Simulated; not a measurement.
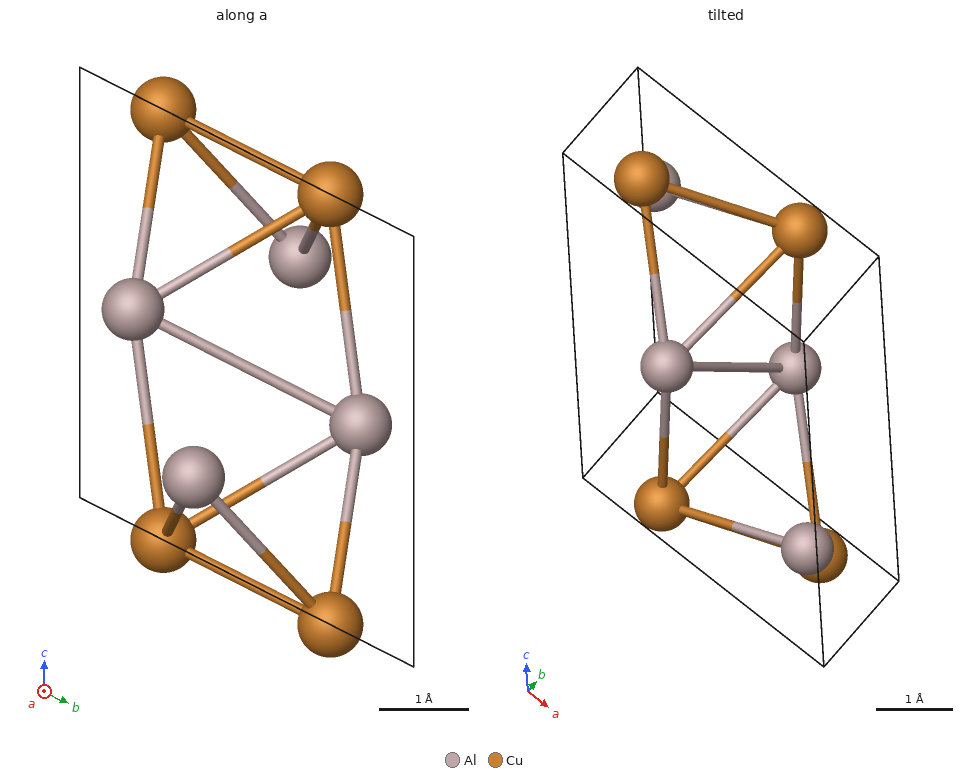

Crystal structure, ball-and-stick style, seen along the a axis and slightly off an axis. The outline marks the simulation cell.

Input used:
```yaml
crystal:
  lattice:
    - [-2.9965506908, 3.1164127184, 2.4139243088]
    - [2.9965506908, -3.1164127184, 2.4139243088]
    - [2.9965506908, 3.1164127184, -2.4139243088]
  atoms:
    - { symbol: Al, position: [0.1593199577, 0.6593199577, 0.8186399154] }
    - { symbol: Al, position: [0.6593199577, 0.8406800423, 0.5] }
    - { symbol: Al, position: [0.8406800423, 0.3406800423, 0.1813600846] }
    - { symbol: Al, position: [0.3406800423, 0.1593199577, 0.5] }
    - { symbol: Cu, position: [0.75, 0.75, 0.0] }
    - { symbol: Cu, position: [0.25, 0.25, 0.0] }
basis:
  ecutwfc: 420
kpoints:
  mp_grid: { grid: [12, 12, 12] }
hamiltonian:
  xc: pbesol
scf:
  occupations: { method: gaussian, width: 0.15 }
output:
  forces: true
  stress: true
  eigenvalues: true
  write_density: true
  write_potential: true
  elf: true
  volumetric_format: npy
```
Run as:
```sh
dft run input.yaml --threads 1 --pin off --max-ram 2560MiB --backend cpu --events-out ev --progress --plain --runs-dir out
```

Electronic-structure method: DFT PBEsol, scalar-relativistic, plane waves, PAW. Parameters: E_cut = 420 eV, a 12×12×12 mesh of k-points, Gaussian smearing of 0.15 eV, no spin polarisation.

How large a gap does the method give, if there is one?

Answer. No gap: in this calculation bands cross the Fermi level.

Would the cell expand or shrink if it could?

Answer. The computed pressure is -3.8 GPa (stretched: it would shrink). The stress isn't hydrostatic: its largest component is 7.0 GPa in size.

It goes back to a structure as deposited in the Crystallography Open Database. The cell was then strained or its atoms displaced on purpose. The program was used for an electronic-structure calculation on it.

The PBEsol single point behind this (6 atoms in its input) took 64 s on one thread of Intel Xeon Platinum 8259CL (Skylake/Cascade Lake), with a peak memory of 0.82 GiB. The host was shared, so the time is rough. The program was a development build.
